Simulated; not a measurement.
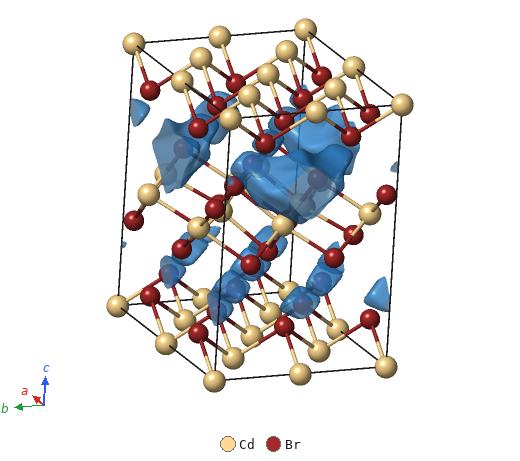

Crystal voids of Cd$_{8}$Br$_{15}$ in space group Cm: the blue surface encloses the regions where the procrystal electron density, the sum of the densities of spherically averaged neutral Hartree-Fock atoms, is below 0.002 e/bohr³ (1×1×1 cells, view from a free direction). No self-consistent density enters. Pale faces close the region where the drawn box cuts it. From Rb on the atoms have core potentials, so only their outer electrons count.

Origin of the cell: coordinates from a relaxation in a fixed cell with DFT PBE+D3(BJ), scalar-relativistic, plane waves, PAW.

```
Cd Br
1.0
    13.85095    0.00000    0.00000
     0.00000    7.99685    0.00000
    -2.30849    0.00000   12.57810
Cd Br
16 30
Direct
  0.75002 0.25021 0.00104
  0.99965 0.50000 0.99767
  0.99996 0.00000 0.99837
  0.75002 0.74979 0.00104
  0.49151 0.72897 0.49132
  0.76265 0.00000 0.49139
  0.75175 0.50000 0.51049
  0.99151 0.77103 0.49132
  0.25002 0.75021 0.00104
  0.49965 0.00000 0.99767
  0.49996 0.50000 0.99837
  0.25002 0.24979 0.00104
  0.99151 0.22897 0.49132
  0.26265 0.50000 0.49139
  0.25175 0.00000 0.51049
  0.49151 0.27103 0.49132
  0.35687 0.74294 0.62699
  0.56315 0.75045 0.87321
  0.59974 0.50000 0.62683
  0.85687 0.75706 0.62699
  0.64563 0.75672 0.38701
  0.89244 0.00000 0.35455
  0.90220 0.50000 0.38686
  0.14563 0.74328 0.38701
  0.81136 0.00000 0.87437
  0.81150 0.50000 0.87367
  0.06315 0.74955 0.87321
  0.43825 0.75094 0.12441
  0.68637 0.00000 0.12557
  0.68730 0.50000 0.12695
  0.93825 0.74906 0.12441
  0.85687 0.24294 0.62699
  0.06315 0.25045 0.87321
  0.09974 0.00000 0.62683
  0.35687 0.25706 0.62699
  0.14563 0.25672 0.38701
  0.39244 0.50000 0.35455
  0.40220 0.00000 0.38686
  0.64563 0.24328 0.38701
  0.31136 0.50000 0.87437
  0.31150 0.00000 0.87367
  0.56315 0.24955 0.87321
  0.93825 0.25094 0.12441
  0.18637 0.50000 0.12557
  0.18730 0.00000 0.12695
  0.43825 0.24906 0.12441
```

**What share of the cell is void by this measure?**

The voids take about 5.3 % of the cell (74 Å³ of 1393.2 Å³) and are bounded by about 190 Å² of surface per cell.

**What shape does the empty space take in three dimensions?**

They are isolated pockets that do not connect across cells.

**How low does the density fall, and where?**

To about 0.00025 e/bohr³ near 0.11, 0.50, 0.69 (fractional), 3.2 Å from the nearest nucleus.

**At what density do the voids first join through the crystal?**

At about 0.0025 e/bohr³, as a two-dimensional network in layers parallel to (001).

The PBE+D3(BJ) relaxation behind this (23 atoms in its input) took 3 min (wall time) on 4 threads (processor not recorded). Launch command: `dft run input.yaml --threads 4 --pin off --max-ram 9216MiB --backend cpu --events-out ev --progress --plain --runs-dir out`. The program was a development build.
